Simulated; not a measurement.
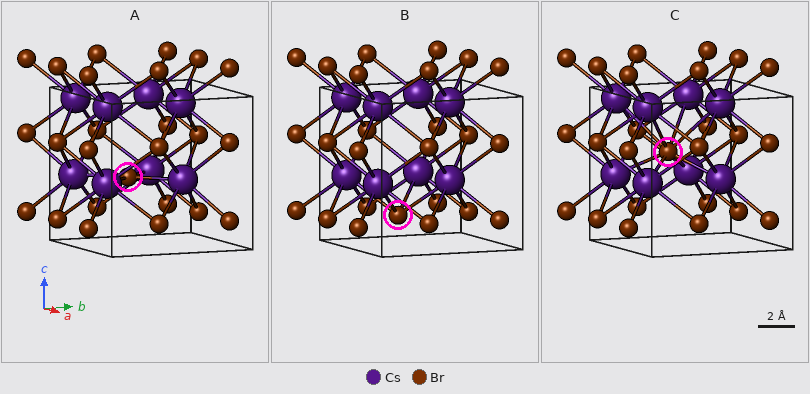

3 geometries from a converged minimum-energy path of a defect cell of composition Cs₈Br₇ with a Br vacancy (15 atoms in the cell), shuffled. The picture is a ball-and-stick view of the simulation cell (origin moved), seen slightly off an axis. The moving atom is ringed, with any periodic copies. Bonds to atoms that aren't drawn are left out.

The calculation used an electronic-structure code, DFT, PAW plane waves, LDA. Run with plane-wave cutoff 420 eV; k-point mesh 2 × 2 × 2; Fermi-Dirac smearing 0.1 eV; 5 movable images; climbing image; force threshold 0.05 eV/Å; iteration limit 40.

One of them is the converged climbing image. Which?

Answer. A. In order along the path, whose images run from 0 to 6: C (image 1, +0.11 eV), A (image 3, +0.41 eV), B (image 6, 0.00 eV). It is a vacancy jump: a nearby atom moves into the empty site and leaves its own site empty. A Br atom travels furthest, 4.31 Å from end to end, along −c, on a straight line. At the highest image its nearest neighbour (Cs) is 3.29 Å away, against 3.76 Å at the start, and the surrounding atoms stand up to 0.19 Å off the mean of their end positions.

Limits of the set-up: the cell has an odd number of electrons but was run without spin polarisation.

Cost: 90 s on 4 threads of Intel(R) Xeon(R) Platinum 8488C (Sapphire Rapids), on a shared host, peak memory 2.4 GiB.
